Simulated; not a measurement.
B5H9

The calculation's input:

```
crystal:
  lattice:
    - [-3.62296829, 3.62296829, 2.65503644]
    - [3.62296829, -3.62296829, 2.65503644]
    - [3.62296829, 3.62296829, -2.65503644]
  atoms:
    - { symbol: B, position: [0.23037062, 0.23037062, 0.0] }
    - { symbol: B, position: [0.19335087, 0.01893375, 0.17441712] }
    - { symbol: B, position: [0.84451663, 0.01893375, 0.82558288] }
    - { symbol: B, position: [0.01893375, 0.19335087, 0.17441712] }
    - { symbol: B, position: [0.01893375, 0.84451663, 0.82558288] }
    - { symbol: H, position: [0.45311737, 0.45311737, 0.0] }
    - { symbol: H, position: [0.38119236, 0.044666, 0.33652636] }
    - { symbol: H, position: [0.70813964, 0.044666, 0.66347364] }
    - { symbol: H, position: [0.044666, 0.38119236, 0.33652636] }
    - { symbol: H, position: [0.044666, 0.70813964, 0.66347364] }
    - { symbol: H, position: [0.98120447, 0.71835203, 0.0] }
    - { symbol: H, position: [0.71835203, 0.98120447, 0.0] }
    - { symbol: H, position: [0.71835203, 0.71835203, 0.73714756] }
    - { symbol: H, position: [0.98120447, 0.98120447, 0.26285244] }
kpoints:
  mp_grid: { grid: [7, 7, 7] }
scf:
  occupations: { method: fermi_dirac, width: 0.05 }
hamiltonian:
  xc: pbesol
  pseudopotentials: { kind: paw, frozen_core: stored }
output:
  forces: true
  stress: true
  populations: true
  efg: { quadrupole_moments_barn: { B: 0.04059, H: 0.00285783 } }
  write_density: true
  write_potential: true
  elf: true
  volumetric_format: npy
```

Launched as:

```sh
dft run input.yaml --threads 1 --pin off --max-ram 3072MiB --backend cpu --events-out ev --progress --plain --runs-dir out
```

Below, planes, directions and counts refer to the conventional cell (a = 7.25 Å, b = 7.25 Å, c = 5.31 Å, α = 90.00°, β = 90.00°, γ = 90.00°).

Space group I4mm; a cell that goes back to a database of computed crystals (as listed there, or changed since), not necessarily the ambient phase; not relaxed (largest force 0.4 eV/Å).

The calculation used an electronic-structure code, DFT, PBEsol, plane-wave PAW, default files, scalar-relativistic, frozen cores.

The density is the valence pseudo-density of a PAW calculation; it isn't the true density close to the nuclei.

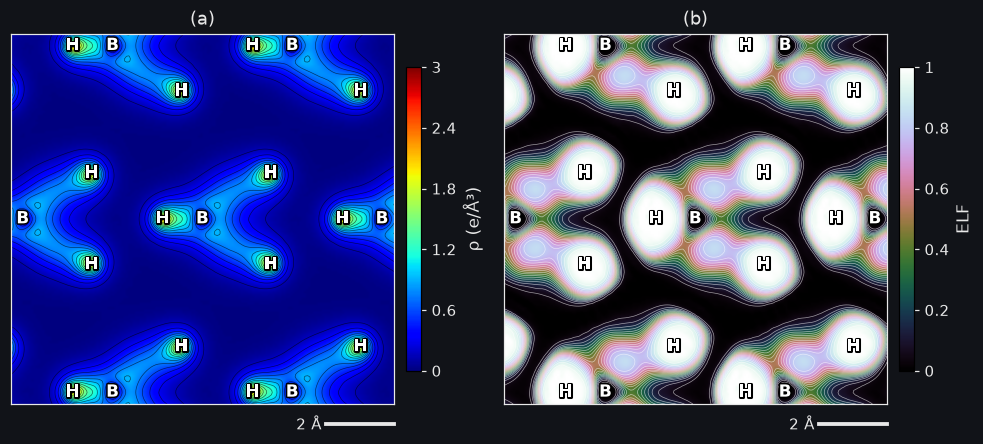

Figure 1. (a) valence pseudo-density; (b) ELF on the (110) plane of the conventional cell.

### What do the fields say about this system?

- The section cuts through B and H sites.
- Atoms just off the plane (B, 0.9 Å away) can leave unmarked features too.
- B–H (1.18 Å): ρ is about 1.2 e/Å³ halfway; the ELF climbs to about 1 towards the hydrogen, as it does in any bond to H: an ordinary covalent bond to hydrogen.
- Between the atoms the lowest density in this plane is 0.003 e/Å³.

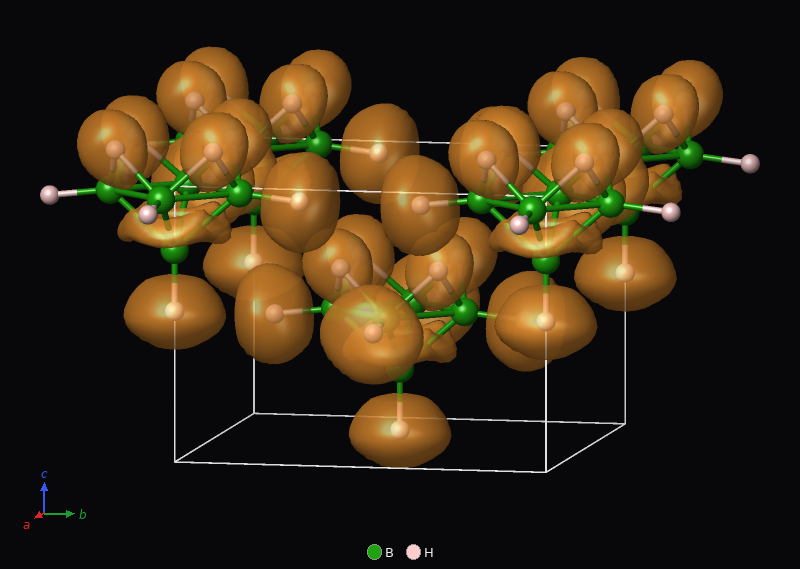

Figure 2. Isosurface of the electron localisation function at 0.8 (orange), seen slightly off an axis. Core shells and regions of very low density are left out. Sticks mark near contacts.

### Describe the localisation domains.

The surface consists of 18 regions around hydrogen nuclei and two regions on B in which the atom's valence shell and bonds are merged, counted in one cell of 28 atoms. Regions shared between cells count once.


 B–B (1.69 Å): the ELF peaks at about 0.85 between the atoms.

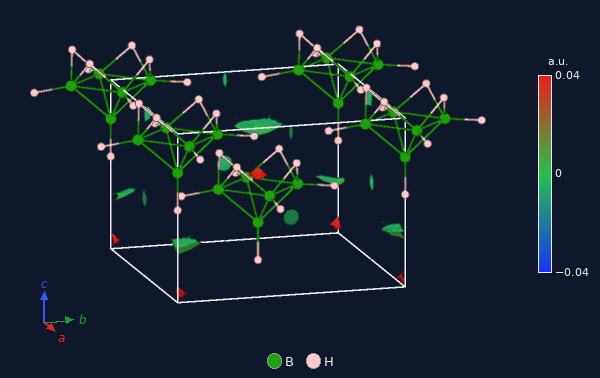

Figure 3. Non-covalent interaction (NCI) plot: the surface where the reduced density gradient is 0.4, for densities under 0.05 a.u., coloured by sign(λ₂)ρ; seen slightly off an axis.

### Which non-covalent interactions does the plot reveal?

- Between H on one side and H on the other: a weak contact (green) (×6)
- Inside the ring or cage of B: steric crowding (red) (×2)

### Metal or insulator at this level of theory?

It is gapped, with a Kohn–Sham gap of 5.6 eV on the k-point mesh, an upper bound to the gap of this method.

Timing: the run behind this (14 atoms in its input) took 5.3 s of wall time on one thread of AMD EPYC 9R45 (Zen 5), with a peak memory of 0.47 GiB. The host was shared, and the program was a development build.
